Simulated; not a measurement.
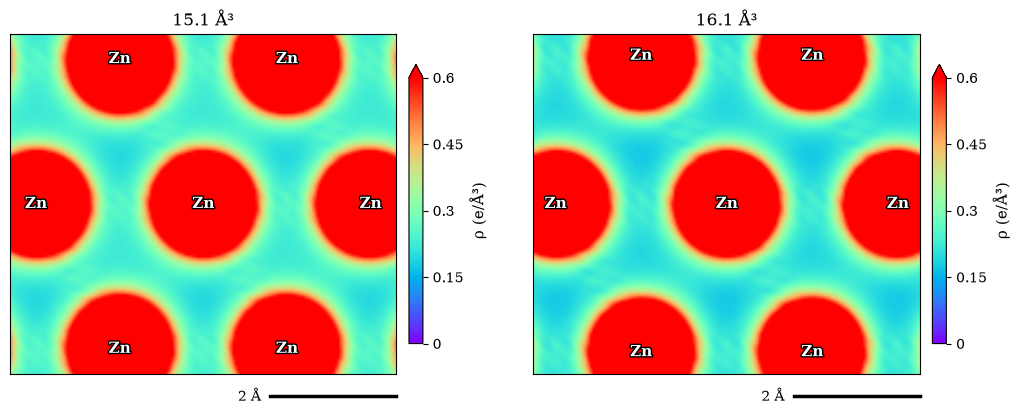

Zn. The valence electron density of cells scaled evenly to different volumes (given per atom above each panel), on the (001) plane of each (indices in the axes of the cell below), at one length scale and on one colour scale.

The calculation used DFT, PBEsol, PAW with the program's default frozen-core files, scalar-relativistic.

In a PAW calculation such maps are meaningful between the atoms, not at the nuclei.

The largest cell:

```
Zn
1.0
     2.71706    0.00000    0.00000
    -1.35853    2.35304    0.00000
     0.00000    0.00000    5.04372
Zn
2
Direct
  0.33333 0.66667 0.25000
  0.66667 0.33333 0.75000
```

| volume (Å³/atom) | Zn–Zn contact in the plane (Å) | ρ at its midpoint (e/Å³) | pressure (GPa) | 
| --- | --- | --- | --- |
| 15.06 | 2.656 | 0.252 | −4.8 | 
| 15.51 | 2.682 | ? | ? | 
| 16.12 | 2.717 | 0.230 | −8.5 | 

Estimate the missing row, and compare with the calculation.

Answer. Over the known rows ln ρ falls by 1.50 per Å of Zn–Zn distance (the line through the two), which gives 0.242 e/Å³ at 2.682 Å; the calculation gives 0.242 e/Å³. For the pressure, a straight line in volume between the neighbouring rows gives −6.4 GPa; the calculation gives −6.7, lower because pressure rises ever faster on compression.

Timing: 3 timed runs behind this (inputs of 2 atoms) took 5.7 to 6 s of wall time each, on one thread of Arm Neoverse V2. Launch command: `dft run input.yaml --threads 1 --pin off --max-ram 3072MiB --backend cpu --events-out ev --progress --plain --runs-dir out`. The hosts were shared, so the times are rough. The program was a development build.
